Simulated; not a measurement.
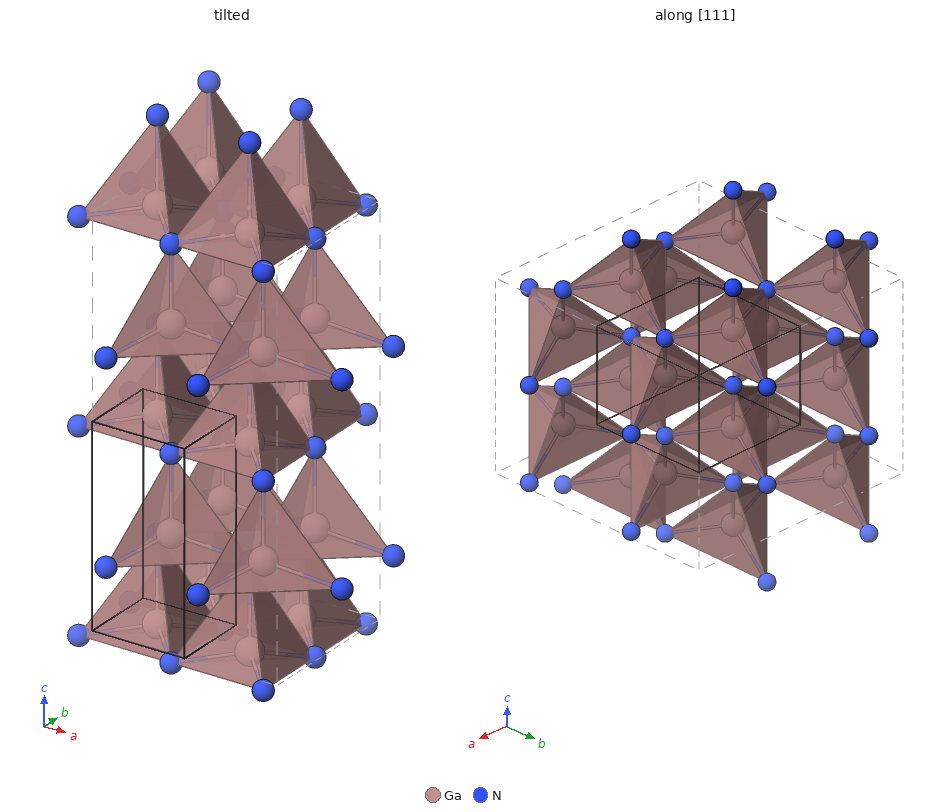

This polyhedral model is shown slightly off an axis and along [111]. The drawing covers 2×2×2 cells, and the solid lines enclose one conventional unit cell. Some neighbours outside the box are added. Cell: a = 3.266 Å, b = 3.266 Å, c = 4.840 Å, α = 90.00°, β = 90.00°, γ = 120.00°.

Caption:

Formula: GaN. The space group is P3m1 (No. 156); the lattice is primitive hexagonal. One cell contains 2 Ga, 2 N, 4 atoms in all. The polyhedra are GaN4 tetrahedra; they share corners. Ga is coordinated by four N in a distorted tetrahedral arrangement at about 1.8 to 2.1 Å. The N atoms are each bonded to four Ga in a distorted tetrahedral arrangement at about 1.8 to 2.1 Å. The bonds build a three-dimensional framework.

It goes back to a structure as deposited in the Crystallography Open Database. The cell was then strained or its atoms displaced on purpose. It was run through an electronic-structure code as a DFT input.

At this level of theory the cell isn't at rest (compressed, at 11 GPa and force components up to 1.9 eV/Å), so its distances can differ from those at equilibrium, the more so the softer the solid.

Timing: the PBE single point behind this (4 atoms in its input) took 15 s of wall time on one thread (processor not recorded). Launch command: `dft run input.yaml --threads 1 --pin off --max-ram 1331MiB --backend cpu --events-out ev --progress --plain --runs-dir out`. The program was a development build.
